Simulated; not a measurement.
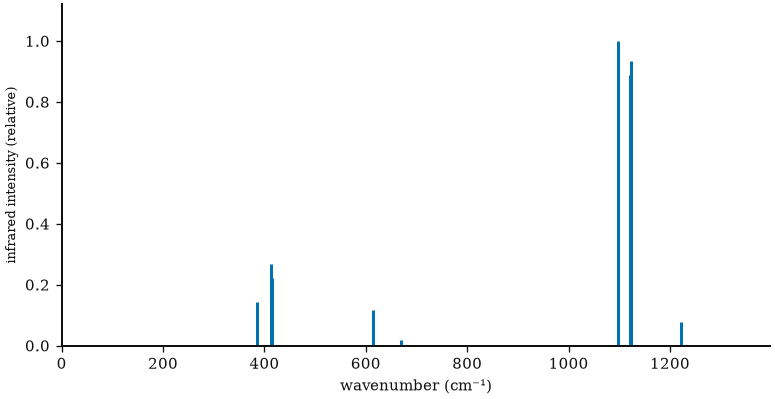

Plotted: infrared spectrum of the zone-centre phonons for SiO₂, space group Imma (No. 74). The spectrum is scaled to its strongest line. These are zero-field (TO) frequencies; inactive modes don't show. Modes with imaginary frequency are left out of the spectrum.

Structure:
```cif
data_structure
_symmetry_space_group_name_H-M 'P 1'
_symmetry_Int_Tables_number 1
_cell_length_a 6.9903
_cell_length_b 6.9903
_cell_length_c 6.9903
_cell_angle_alpha 136.061
_cell_angle_beta 95.031
_cell_angle_gamma 101.084
_cell_volume 219.40
loop_
_atom_site_label
_atom_site_type_symbol
_atom_site_fract_x
_atom_site_fract_y
_atom_site_fract_z
_atom_site_occupancy
Si1 Si 0.92634 0.84367 0.08267 1
Si2 Si 0.73900 0.15633 0.58267 1
Si3 Si 0.07366 0.15633 0.91733 1
Si4 Si 0.26100 0.84367 0.41733 1
O1 O 0.12601 0.87601 0.25000 1
O2 O 0.87399 0.12399 0.75000 1
O3 O 0.78873 0.50000 0.78873 1
O4 O 0.21127 0.00000 0.71127 1
O5 O 0.21127 0.50000 0.21127 1
O6 O 0.78873 0.00000 0.28873 1
O7 O 0.00000 0.00000 0.00000 1
O8 O 0.50000 0.00000 0.50000 1
```

Method: infrared-active and silent optical phonons at the zone centre of an insulator with atoms at rest in the given cell, intensity summed over the level, zero macroscopic field, imaginary frequencies are negative; PAW. Level: LDA, no spin polarisation.

- wave cutoff: 420 eV
- k mesh: 6×6×6
- occupations: fixed
- pressure: 0 GPa

### Which are the strongest infrared lines?

The strongest infrared line is at 1097.1 cm⁻¹, followed by 1123.5 (93 % of it), 1121.3 (89 % of it) and 412.2 (27 % of it).

Time and hardware: the LDA phonon run behind this took 19 min on 4 threads of Intel Xeon at 2.5 GHz (Skylake/Cascade Lake), with a peak memory of 4.1 GiB. Launch command: `dft run input.yaml --threads 4 --pin off --max-ram 12288MiB --backend cpu --events-out ev --progress --plain --runs-dir out`. The host was shared with other jobs. The program was a development build.
